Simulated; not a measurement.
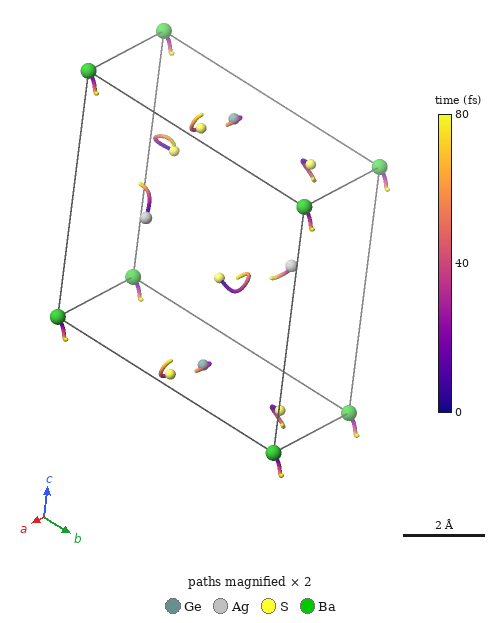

A Born-Oppenheimer molecular dynamics run of an 8-atom cell of BaAg₂GeS₄ (set up in I-42m), 80 fs long. Dots mark each atom's position at evenly spaced times, coloured by time; spheres stand at the starting positions. The excursions are magnified 2 times. Seen slightly off an axis in the simulation cell.

Computed with an electronic-structure code, DFT, PAW plane waves, PBE. Run with plane-wave cutoff 420 eV; k-point mesh 3 × 3 × 3; Gaussian smearing 0.1 eV; constant energy (NVE); velocities drawn for 2000 K; time step 2 fs.

The input:
```yaml
crystal:
  lattice:
    - [-3.467119, 3.467119, 4.070869]
    - [3.467119, -3.467119, 4.070869]
    - [3.467119, 3.467119, -4.070869]
  atoms:
    - { symbol: Ge, position: [0.5, 0.5, 0.0] }
    - { symbol: Ag, position: [0.75, 0.25, 0.5] }
    - { symbol: Ag, position: [0.25, 0.75, 0.5] }
    - { symbol: S, position: [0.5323, 0.5323, 0.3766] }
    - { symbol: S, position: [0.4677, 0.8443, 0.0] }
    - { symbol: S, position: [0.1557, 0.1557, 0.6234] }
    - { symbol: S, position: [0.8443, 0.4677, 0.0] }
    - { symbol: Ba, position: [0.0, 0.0, 0.0] }
kpoints:
  mp_grid: { grid: [3, 3, 3] }
magnetization:
  spin_polarized: false
scf:
  occupations: { method: gaussian, width: 0.1 }
hamiltonian:
  pseudopotentials: { kind: paw }
  xc: pbe
basis:
  ecutwfc: 420
md:
  timestep: 2.0
  n_steps: 40
  ensemble: nve
  temperature: 2000.0
  initial_velocities: maxwell_boltzmann
  seed: 423665
```

Run as
```bash
dft run input.yaml --threads 2 --pin off --max-ram 2560MiB --backend cpu --events-out ev --progress --plain --runs-dir out
```

Q: What do the traces tell about the motion?

A: In the second half of the run the atoms are, in the root-mean-square, this far from where they began (common drift taken out): Ag 0.34 Å, Ba 0.28 Å, S 0.26 Å, Ge 0.09 Å. The run lasts only 80 fs, too short to tell vibration from diffusion. The mean temperature in the second half is 760 K (standard deviation 156 K). The potential energy in the second half lies on average 140 meV per atom above the first frame.

Cost: 5.3 min on 2 threads of Arm Neoverse N1 (shared host), peak memory 0.64 GiB.
